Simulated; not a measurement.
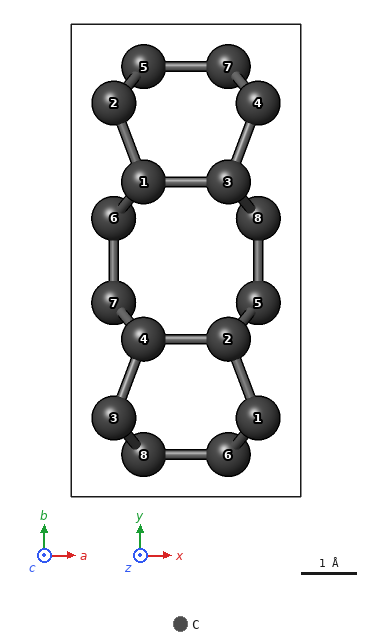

A crystal of C (Cmmm): the cell is strained along x alone, with the atoms kept at their fractional coordinates. x, y and z are the Cartesian axes of the input. The picture shows the reference cell. A ball-and-stick model of the conventional cell (2 times the calculation's cell), repeated 1 × 1 × 2 with one cell outlined, seen along the c axis. Lengths and directions refer to the drawn axes.

Level of theory: DFT r2SCAN, scalar-relativistic, plane waves, PAW. Settings: plane-wave cutoff 500 eV; k-point mesh 6 × 6 × 10; occupations gaussian; smearing width 0.05 eV; no spin polarisation. Energies (free energies at the smearing named) are counted from the relaxed crystal.

```xyz
8
Lattice="2.1206 -4.3695 0.0000 2.1206 4.3695 0.0000 0.0000 0.0000 2.5047" Properties=species:S:1:pos:R:3 pbc="T T T"
C     3.4555    1.4558    0.0000
C     0.7857   -1.4558    2.5047
C     0.7857    1.4558    2.5047
C     3.4555   -1.4558    0.0000
C     1.3382   -0.7795    1.2524
C     2.9030    0.7795    1.2524
C     2.9030   -0.7795    1.2524
C     1.3382    0.7795    1.2524
```

> Give the energy at each point (the strain: −0.1500, −0.1125, −0.0750, −0.0375, 0.0000, 0.0375, 0.0750, 0.1125, 0.1312, 0.1500).

| strain | E − E(ref) (meV/atom) |
| --- | --- |
| −0.1500 | 739 |
| −0.1125 | 372 |
| −0.0750 | 149 |
| −0.0375 | 33 |
| 0.0000 | 0 |
| 0.0375 | 28 |
| 0.0750 | 101 |
| 0.1125 | 207 |
| 0.1312 | 270 |
| 0.1500 | 338 |

The lowest computed point lies at the strain 0.00 (0 meV/atom). At the ends of the scan the energy is 739 meV/atom (−0.15) and 338 meV/atom (0.15). The distortion keeps the space group Cmmm. At the strain −0.15 the cell of the drawing goes a 4.241 → 3.605 Å.

As a plot:

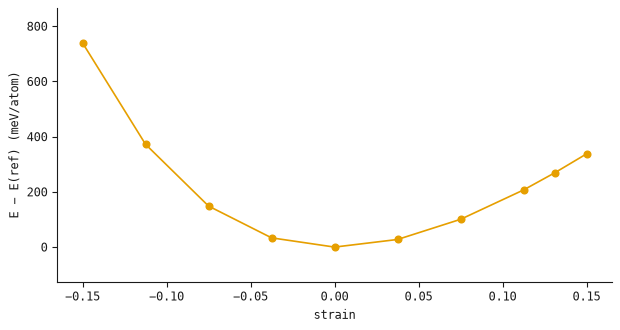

Run times: 10 of the runs behind this (r2SCAN single point; inputs of 8 atoms) needed 2.9 to 3.6 s of wall time each (median 3.2 s), on 2 threads of Intel Xeon 6975P-C (Granite Rapids). Launch command: `dft run input.yaml --threads 2 --pin off --max-ram 5120MiB --backend cpu --events-out ev --progress --plain --runs-dir out`. The hosts were shared with other jobs. The program was a development build.
